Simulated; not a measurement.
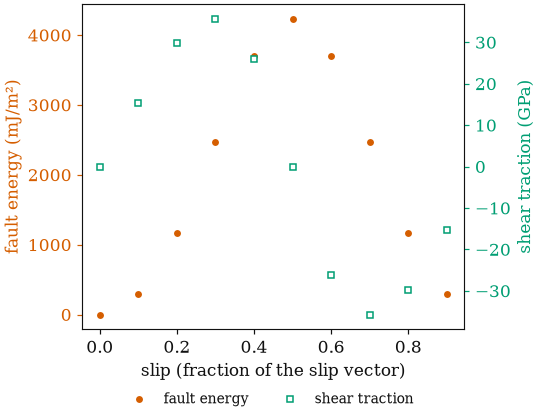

Fault energy and shear traction against slip for TiAl₃, space group I4/mmm (No. 139).

The points at slip 0.6, 0.7, 0.8 and 0.9 follow from computed ones by symmetry.

The highest fault energy among the points, a lower bound to the barrier to rigid slip along this vector, is 4240 mJ/m² at slip 0.5; no local minimum, hence no metastable fault, shows among the points. The shear traction goes from 0.00 GPa at slip 0.0 to −15.42 GPa at 0.9, not monotonically, with a high of 35.72 GPa at 0.3 and a low of −35.72 GPa at 0.7. The spacing at cut is 2.14 Å.

Calculation: rigid slide of a crystal across a plane by tilting cell vector c, one fault a cell, unrelaxed, by plane-wave density functional theory with PAW datasets, free energies less that of the undisturbed cell; scalar-relativistic. Level: PBEsol, no spin polarisation.

- wave cutoff: 420 eV
- k mesh: 12×12×3
- occupations: Gaussian
- smearing width: 0.15 eV
- k shift: (0, 0, 0) (mesh steps)
- start: relaxed
- height of the cut: 0 (fraction of cell vector c)
- slip vector: (1, 0) (multiples of cell vectors a and b)

Starting cell:
```yaml
crystal:
  lattice:
    - [-3.81555, 0.00000, 0.00000]
    - [0.00000, -3.81555, 0.00000]
    - [0.00000, 0.00000, 17.10799]
  atoms:
    - { symbol: Ti, position: [0.00000, 0.00000, 0.93750] }
    - { symbol: Ti, position: [0.50000, 0.50000, 0.68750] }
    - { symbol: Ti, position: [0.00000, 0.00000, 0.43750] }
    - { symbol: Ti, position: [0.50000, 0.50000, 0.18750] }
    - { symbol: Al, position: [0.00000, 0.00000, 0.18750] }
    - { symbol: Al, position: [0.50000, 0.50000, 0.93750] }
    - { symbol: Al, position: [0.00000, 0.00000, 0.68750] }
    - { symbol: Al, position: [0.50000, 0.50000, 0.43750] }
    - { symbol: Al, position: [0.50000, 0.00000, 0.31250] }
    - { symbol: Al, position: [0.00000, 0.50000, 0.06250] }
    - { symbol: Al, position: [0.50000, 0.00000, 0.81250] }
    - { symbol: Al, position: [0.00000, 0.50000, 0.56250] }
    - { symbol: Al, position: [0.00000, 0.50000, 0.31250] }
    - { symbol: Al, position: [0.50000, 0.00000, 0.06250] }
    - { symbol: Al, position: [0.00000, 0.50000, 0.81250] }
    - { symbol: Al, position: [0.50000, 0.00000, 0.56250] }
```

Timing: 6 of the runs behind this (PBEsol single point; inputs of 16 atoms) took 14 to 51 s of wall time each (median 37 s), on 2 threads of AMD EPYC 9R45 (Zen 5). Launch command: `dft run input.yaml --threads 2 --pin off --max-ram 5120MiB --backend cpu --events-out ev --progress --plain --runs-dir out`. The hosts were shared, and the program was a development build.
